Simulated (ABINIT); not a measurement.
Geometry relaxation of TiAl3 (part 1 of 3)

System: TiAl3 (I4/mmm, 4 atoms in the cell).
Method: Kohn-Sham DFT of a periodic cell, LDA, PseudoDojo NC SR LDA v0.4.1 standard, no spin polarisation (ABINIT 10.8.3).

The structure derives from a Materials Project entry.

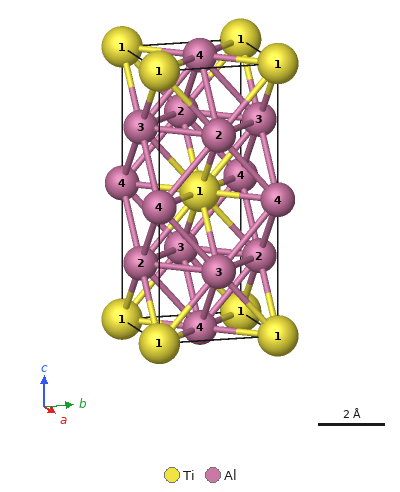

Fig. 1: The structure as given in the input (ball-and-stick view of the cell 2 times as large as that of the calculation, set on its symmetry axes, seen slightly off an axis; atoms are numbered from 1 in the order of the input). An atom can appear more than once, as a periodic image.

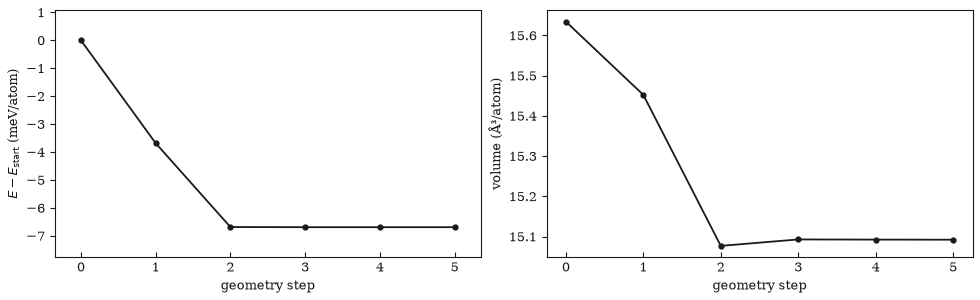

Fig. 2: Progress of the relaxation, step by step (steps are counted from 0).

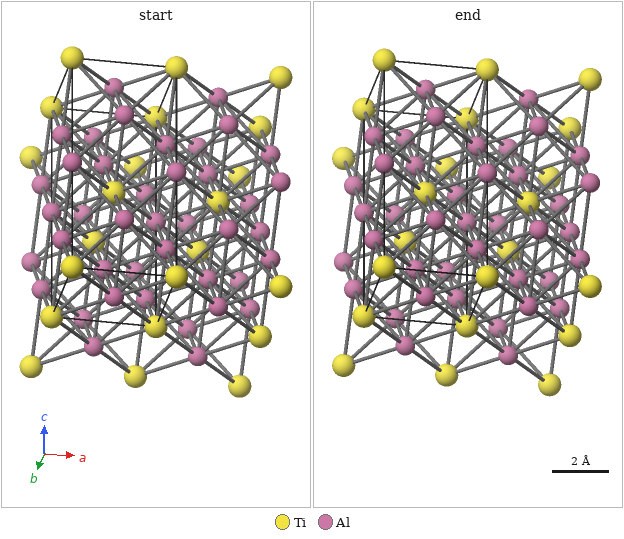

Fig. 3: Before (left) and after (right) the relaxation, at one scale (ball-and-stick view of the cell 2 times as large as that of the calculation, set on its symmetry axes, repeated 2 × 2 × 1, seen at an oblique angle). No atom moves by more than 0.005 Å relative to the cell. The drawn cell changes as follows: a = b 3.822 → 3.776 Å (−1.2 %), c 8.561 → 8.470 Å (−1.1 %); the volume changes by −3.5 %. Distances before and after: Al2–Al3 2.703 → 2.670 Å, Ti1–Al4 2.703 → 2.670 Å, Al2–Al4 2.869 → 2.837 Å, Ti1–Al2 2.869 → 2.837 Å. The space group stays I4/mmm (No. 139). After 5 geometry steps the energy has fallen by 6.7 meV per atom. All forces vanish by symmetry, so only the cell relaxes. (Atoms are counted from 1 in the order of the input.)

These pictures come from the run below.

## Input
```
# Pseudopotentials
pp_dirpath "./"
pseudos "Ti.upf, Al.upf"

# Structure
acell 3*1.0
rprim
    -3.6114683927     3.6114683927     8.0892916522
     3.6114683927    -3.6114683927     8.0892916522
     3.6114683927     3.6114683927    -8.0892916522
ntypat 2
znucl 22 13
natom 4
typat 1 2 2 2
chkprim 0
chksymtnons 0
tolsym 1.0e-6
xred
            0.0            0.0            0.0
            1/4            3/4            1/2
            3/4            1/4            1/2
            1/2            1/2            0.0

# Plane-wave basis
ecut 42.0
ecutsm 0.5

# k points
kptopt 1
ngkpt 8 8 8
nshiftk 1
shiftk 0.0 0.0 0.0

# Exchange and correlation
ixc 7

# Bands and occupations
nband 15
occopt 3
tsmear 0.05 eV

# SCF cycle
nstep 80
tolvrs 1.0e-12

# Output
iomode 3
prteig 0
prtebands 0
prtwf 0
prtden 0

# Relaxation
ionmov 2
optcell 2
ntime 50
tolmxf 2.0e-5
dilatmx 1.08
```

Run as:
```bash
mpirun --bind-to none -np 4 abinit run.abi > log 2>&1
```

## Output
```
.Version 10.8.3 of ABINIT
 Symmetries : space group I4/m m m (#139); Bravais tI (body-center tetrag.)
================================================================================
 Values of the parameters that define the memory need of the present run
     intxc =       0    ionmov =       2      iscf =       7    lmnmax =       6
     lnmax =       6     mgfft =      64  mpssoang =       3    mqgrid =    3001
     natom =       4  nloc_mem =       1    nspden =       1   nspinor =       1
    nsppol =       1      nsym =      16    n1xccc =    2501    ntypat =       2
    occopt =       3   xclevel =       1
       mpw =        6948          nfft =      262144          nkpt =          59
================================================================================
================================================================================

--------------------------------------------------------------------------------
------------- Echo of variables that govern the present computation ------------
--------------------------------------------------------------------------------
 -outvars: echo values of preprocessed input variables --------
            acell      1.0000000000E+00  1.0000000000E+00  1.0000000000E+00 Bohr
              amu      4.78800000E+01  2.69815390E+01
          chkprim           0
      chksymtnons           0
          dilatmx      1.08000000E+00
             ecut      4.20000000E+01 Hartree
           ecutsm      5.00000000E-01 Hartree
           ionmov           2
                       outvar_i_n : Printing only first  50 k-points.
              ixc           7
                       outvar_i_n : Printing only first  50 k-points.
         kptrlatt        8    0    0      0    8    0      0    0    8
          kptrlen      5.77834943E+01
            natom           4
            nband          15
            ngfft          64      64      64
             nkpt          59
            nstep          80
             nsym          16
            ntime          50
           ntypat           2
                       prtocc : prtvol=0, do not print more k-points.
           occopt           3
          optcell           2
           prtden           0
        prtebands           0
           prteig           0
            prtwf           0
            rprim     -3.6114683927E+00  3.6114683927E+00  8.0892916522E+00
                       3.6114683927E+00 -3.6114683927E+00  8.0892916522E+00
                       3.6114683927E+00  3.6114683927E+00 -8.0892916522E+00
          spgroup         139
           tolmxf      2.00000000E-05
           tolsym      1.00000000E-06
           tolvrs      1.00000000E-12
           tsmear      1.83746611E-03 Hartree
            typat      1  2  2  2
                       outvars : Printing only first  50 k-points.
           xangst      0.0000000000E+00  0.0000000000E+00  0.0000000000E+00
                       1.9111067700E+00  1.1750094465E-16  2.1403343959E+00
                       1.2891415237E-16  1.9111067700E+00  2.1403343959E+00
                      -2.1963585303E-17 -2.1963585303E-17  4.2806687918E+00
            xcart      0.0000000000E+00  0.0000000000E+00  0.0000000000E+00
                       3.6114683927E+00  2.2204460493E-16  4.0446458261E+00
                       2.4361244174E-16  3.6114683927E+00  4.0446458261E+00
                      -4.1505160966E-17 -4.1505160966E-17  8.0892916522E+00
             xred      0.0000000000E+00  0.0000000000E+00  0.0000000000E+00
                       2.5000000000E-01  7.5000000000E-01  5.0000000000E-01
                       7.5000000000E-01  2.5000000000E-01  5.0000000000E-01
                       5.0000000000E-01  5.0000000000E-01 -1.1492599811E-17
            znucl       22.00000   13.00000

================================================================================

 chkinp: Checking input parameters for consistency.

================================================================================
== DATASET  1 ==================================================================

--- !DatasetInfo
iteration_state: {dtset: 1, }
dimensions: {natom: 4, nkpt: 59, mband: 15, nsppol: 1, nspinor: 1, nspden: 1, mpw: 6948, }
cutoff_energies: {ecut:  42.0, pawecutdg:  -1.0, }
electrons: {nelect:   2.10000000E+01, charge:   0.00000000E+00, occopt:   3.00000000E+00, tsmear:   1.83746611E-03, }
meta: {optdriver: 0, ionmov: 2, optcell: 2, iscf: 7, paral_kgb: 0, }
...

 Exchange-correlation functional for the present dataset will be:
  LDA: Perdew-Wang 92 LSD fit to Ceperley-Alder data - ixc=7
  J.P.Perdew and Y.Wang, PRB 45, 13244 (1992)

 Real(R)+Recip(G) space primitive vectors, cartesian coordinates (Bohr,Bohr^-1):
 R(1)= -3.6114684  3.6114684  8.0892917  G(1)=  0.0000000  0.1384478  0.0618101
 R(2)=  3.6114684 -3.6114684  8.0892917  G(2)=  0.1384478  0.0000000  0.0618101
 R(3)=  3.6114684  3.6114684 -8.0892917  G(3)=  0.1384478  0.1384478  0.0000000
 Unit cell volume ucvol=  4.2202494E+02 bohr^3
 Angles (23,13,12)=  1.35641745E+02  1.35641745E+02  6.45346926E+01 degrees

 getcut: wavevector=  0.0000  0.0000  0.0000  ngfft=  64  64  64
         ecut(hartree)=     48.989   => boxcut(ratio)=   2.12334

--- Pseudopotential description ------------------------------------------------
- pspini: atom type   1  psp file is ./Ti.upf
  22.00000  12.00000  180309                  znucl, zion, pspdat
12 -1012 2 -1 1568                            pspcod,pspxc,lmax,lloc,mmax
     nproj     2     2     2

- pspini: atom type   2  psp file is ./Al.upf
  13.00000   3.00000  180309                  znucl, zion, pspdat
12 -1012 2 -1 1854                            pspcod,pspxc,lmax,lloc,mmax
     nproj     2     2     2

   3.47902934E+02                                ecore*ucvol(ha*bohr**3)
--------------------------------------------------------------------------------

================================================================================

=== [ionmov= 2] Broyden-Fletcher-Goldfarb-Shanno method (forces)
================================================================================

--- Iteration: ( 1/50) Internal Cycle: (1/1)
--------------------------------------------------------------------------------

---SELF-CONSISTENT-FIELD CONVERGENCE--------------------------------------------

--- !BeginCycle
iteration_state: {dtset: 1, itime: 1, icycle: 1, }
solver: {iscf: 7, nstep: 80, nline: 4, wfoptalg: 0, }
tolerances: {tolvrs: 1.00E-12, }
...

     iter   Etot(hartree)      deltaE(h)  residm     vres2
 ETOT  1  -66.258914216644    -6.626E+01 1.280E-01 1.388E+03
 ETOT  2  -63.546403639643     2.713E+00 1.028E-01 4.608E+04
 ETOT  3  -66.411204008367    -2.865E+00 1.179E-02 1.369E+03
 ETOT  4  -66.487976450529    -7.677E-02 5.222E-02 1.357E+02
 ETOT  5  -66.496368567408    -8.392E-03 2.244E-03 1.772E+00
 ETOT  6  -66.496496863895    -1.283E-04 1.845E-03 3.881E-01
 ETOT  7  -66.496528447676    -3.158E-05 9.264E-04 1.233E-03
 ETOT  8  -66.496528627103    -1.794E-07 1.227E-03 1.017E-02
 ETOT  9  -66.496529143338    -5.162E-07 8.251E-04 1.506E-03
 ETOT 10  -66.496529225277    -8.194E-08 1.021E-03 2.634E-04
 ETOT 11  -66.496529241332    -1.606E-08 6.080E-04 5.038E-06
 ETOT 12  -66.496529241710    -3.781E-10 7.180E-04 8.488E-09
 ETOT 13  -66.496529241731    -2.112E-11 4.230E-04 2.046E-09
 ETOT 14  -66.496529241723     8.185E-12 4.406E-04 2.894E-09
 ETOT 15  -66.496529241735    -1.137E-11 3.860E-04 8.778E-11
 ETOT 16  -66.496529241726     8.200E-12 2.949E-04 3.114E-11
 ETOT 17  -66.496529241728    -1.307E-12 3.147E-04 5.944E-12
 ETOT 18  -66.496529241728    -2.842E-13 2.225E-04 8.981E-14

 At SCF step   18       vres2   =  8.98E-14 < tolvrs=  1.00E-12 =>converged.

 Cartesian components of stress tensor (hartree/bohr^3)
  sigma(1 1)=  1.35439804E-04  sigma(3 2)=  0.00000000E+00
  sigma(2 2)=  1.35439804E-04  sigma(3 1)=  0.00000000E+00
  sigma(3 3)=  1.19031712E-04  sigma(2 1)=  0.00000000E+00

--- !ResultsGS
iteration_state: {dtset: 1, itime: 1, icycle: 1, }
comment   : Summary of ground state results
lattice_vectors:
- [ -3.6114684,   3.6114684,   8.0892917, ]
- [  3.6114684,  -3.6114684,   8.0892917, ]
- [  3.6114684,   3.6114684,  -8.0892917, ]
lattice_lengths: [   9.56672,    9.56672,    9.56672, ]
lattice_angles: [135.642, 135.642,  64.535, ] # degrees, (23, 13, 12)
lattice_volume:   4.2202494E+02
convergence: {deltae: -2.842E-13, res2:  8.981E-14, residm:  2.225E-04, diffor: null, }
etotal    :  -6.64965292E+01
entropy   :   0.00000000E+00
fermie    :   3.07673936E-01
cartesian_stress_tensor: # hartree/bohr^3
- [  1.35439804E-04,   0.00000000E+00,   0.00000000E+00, ]
- [  0.00000000E+00,   1.35439804E-04,   0.00000000E+00, ]
- [  0.00000000E+00,   0.00000000E+00,   1.19031712E-04, ]
pressure_GPa:  -3.8239E+00
xred      :
- [  0.0000E+00,   0.0000E+00,   0.0000E+00, Ti]
- [  2.5000E-01,   7.5000E-01,   5.0000E-01, Al]
- [  7.5000E-01,   2.5000E-01,   5.0000E-01, Al]
- [  5.0000E-01,   5.0000E-01,  -1.1493E-17, Al]
cartesian_forces: # hartree/bohr
- [ -3.92495319E-32,  -3.92495319E-32,   4.02769046E-49, ]
- [ -3.92495319E-32,  -3.92495319E-32,   4.02769046E-49, ]
- [  1.17748596E-31,   1.17748596E-31,  -1.20830714E-48, ]
- [ -3.92495319E-32,  -3.92495319E-32,   4.02769046E-49, ]
force_length_stats: {min:   5.55072203E-32, max:   1.66521661E-31, mean:   8.32608305E-32, }
...

 Integrated electronic density in atomic spheres:
 ------------------------------------------------
 Atom  Sphere_radius  Integrated_density
    1        2.00000          9.58187009
    2        2.00000          0.95043552
    3        2.00000          0.95043552
    4        2.00000          0.96166759

---OUTPUT-----------------------------------------------------------------------

 Cartesian coordinates (xcart) [bohr]
  0.00000000000000E+00  0.00000000000000E+00  0.00000000000000E+00
  3.61146839270000E+00  2.22044604925031E-16  4.04464582610000E+00
  2.43612441735985E-16  3.61146839270000E+00  4.04464582610000E+00
 -4.15051609664127E-17 -4.15051609664127E-17  8.08929165220000E+00
 Reduced coordinates (xred)
  0.00000000000000E+00  0.00000000000000E+00  0.00000000000000E+00
  2.50000000000000E-01  7.50000000000000E-01  5.00000000000000E-01
  7.50000000000000E-01  2.50000000000000E-01  5.00000000000000E-01
  5.00000000000000E-01  5.00000000000000E-01 -1.14925998107331E-17
 Cartesian forces (fcart) [Ha/bohr]; max,rms= 1.17749E-31 5.55072E-32 (free atoms)
 -3.92495319060308E-32 -3.92495319060308E-32  4.02769045710724E-49
 -3.92495319060308E-32 -3.92495319060308E-32  4.02769045710724E-49
  1.17748595718093E-31  1.17748595718093E-31 -1.20830713713217E-48
 -3.92495319060308E-32 -3.92495319060308E-32  4.02769045710724E-49
 Gradient of E wrt nuclear positions in reduced coordinates (gred)
 -6.48226971386674E-48 -3.39628445978976E-50  2.83496887813801E-31
 -6.48226971386674E-48 -3.39628445978976E-50  2.83496887813801E-31
  1.94468091416002E-47  1.01888533793692E-49 -8.50490663441403E-31
 -6.48226971386674E-48 -3.39628445978976E-50  2.83496887813801E-31
 Scale of Primitive Cell (acell) [bohr]
  1.00000000000000E+00  1.00000000000000E+00  1.00000000000000E+00
 Real space primitive translations (rprimd) [bohr]
 -3.61146839270000E+00  3.61146839270000E+00  8.08929165220000E+00
  3.61146839270000E+00 -3.61146839270000E+00  8.08929165220000E+00
  3.61146839270000E+00  3.61146839270000E+00 -8.08929165220000E+00
 Unitary Cell Volume (ucvol) [Bohr^3]=  4.22024944787005E+02
 Angles (23,13,12)= [degrees]
  1.35641744597481E+02  1.35641744597481E+02  6.45346926102736E+01
 Lengths [Bohr]
  9.56671559822361E+00  9.56671559822361E+00  9.56671559822361E+00
 Stress tensor in cartesian coordinates (strten) [Ha/bohr^3]
  1.35439803824850E-04  0.00000000000000E+00  0.00000000000000E+00
  0.00000000000000E+00  1.35439803824848E-04  0.00000000000000E+00
  0.00000000000000E+00  0.00000000000000E+00  1.19031712262972E-04
 Total energy (etotal) [Ha]= -6.64965292417281E+01

--- Iteration: ( 2/50) Internal Cycle: (1/1)
--------------------------------------------------------------------------------

---SELF-CONSISTENT-FIELD CONVERGENCE--------------------------------------------

--- !BeginCycle
iteration_state: {dtset: 1, itime: 2, icycle: 1, }
solver: {iscf: 7, nstep: 80, nline: 4, wfoptalg: 0, }
tolerances: {tolvrs: 1.00E-12, }
...
```

The LDA cell relaxation behind this (4 atoms in its input) took 6.1 min of wall time on 4 MPI ranks of AMD EPYC 9R45 (Zen 5). The host was shared, so the time is rough.
